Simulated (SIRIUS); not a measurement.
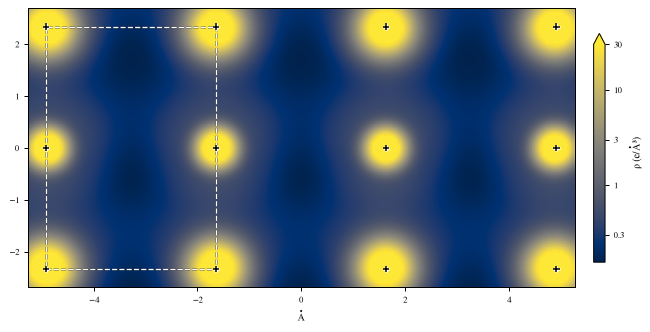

The total electron density on a plane through atoms (crosses mark nuclei in the plane).

The calculation used Kohn-Sham DFT of a periodic cell, PBEsol, all-electron FP-LAPW (SIRIUS).

Candidates:
A. GaN, a = 4.51 Å, b = 4.51 Å, c = 4.51 Å, α = 90.00°, β = 90.00°, γ = 90.00°. Space group F-43m; a cell that goes back to a database of computed crystals (as listed there, or changed since), not necessarily the ambient phase.
B. SiNi, a = 2.94 Å, b = 3.28 Å, c = 4.68 Å, α = 90.00°, β = 90.00°, γ = 90.00°. Space group Pmmn; a cell that goes back to a database of computed crystals (as listed there, or changed since), not necessarily the ambient phase; spin-polarised.
C. KBr, a = 6.60 Å, b = 6.60 Å, c = 6.60 Å, α = 90.00°, β = 90.00°, γ = 90.00°. Space group Fm-3m.

Which system is this?

Candidate B: SiNi on the (100) plane of the conventional cell, which holds Ni and Si. Si–Ni (2.34 Å): ρ at the midpoint is about 0.44 e/Å³.

Timing: 3 timed runs behind this (PBEsol single point; inputs of 2 to 4 atoms) took 61 s to 8 min of wall time each, on one thread of AMD EPYC 7571 or AMD EPYC 7R43 (Zen 3). The hosts were shared with other jobs.
